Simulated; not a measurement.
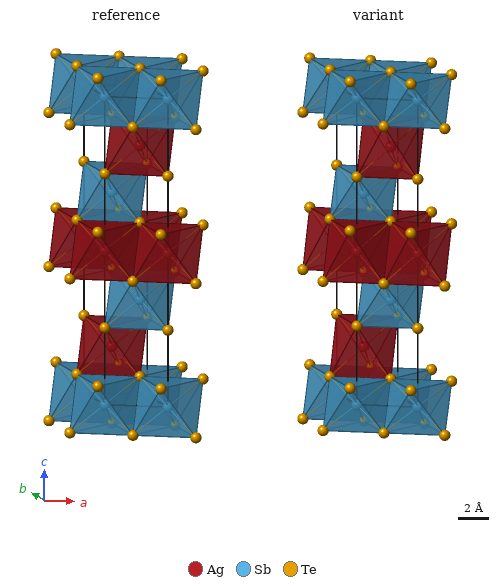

Left: a symmetric starting cell of AgSbTe₂. Right: the same structure after one change, at the same scale. A polyhedral model of the conventional cell (3 times the calculation's cell), seen slightly off an axis. Lengths and directions refer to the drawn axes.

Computed with DFT PBEsol, scalar-relativistic, plane waves, PAW. Set-up: plane-wave cutoff 420 eV; k-point mesh 12 × 12 × 12; occupations gaussian; smearing width 0.1 eV; no spin polarisation.

> Which change leads from the left to the right?

The cell is strained by −0.5 % along c and −3.5 % across it (volume −7.3 %) and the Te atoms are displaced by 0.14 Å relative to the cell. No relaxation follows. The starting cell wasn't computed here and needn't be at equilibrium, so the pressure needn't be due to the change alone.

> How do the computed properties respond?

The pressure is 6.6 GPa (not all of it need come from the change, since the unchanged cell can be under pressure at this level too). The principal stresses (compression positive) are 5.3 GPa along c and 7.2 GPa across it. The largest forces, 2.1 eV/Å, act on 2 Te atoms of the calculation's cell. The forces point straight back along the displacements (cosine −1.00). Some distances before and after: Sb–Te 3.034 → 2.878 Å, Ag–Te 3.033 → 3.043 Å. The space group stays R-3m (No. 166).

Run time: the PBEsol single point behind this (4 atoms in its input) took 46 s on one thread (processor not recorded). The command was `dft run input.yaml --threads 1 --pin off --max-ram 1331MiB --backend cpu --events-out ev --progress --plain --runs-dir out`. The program was a development build.
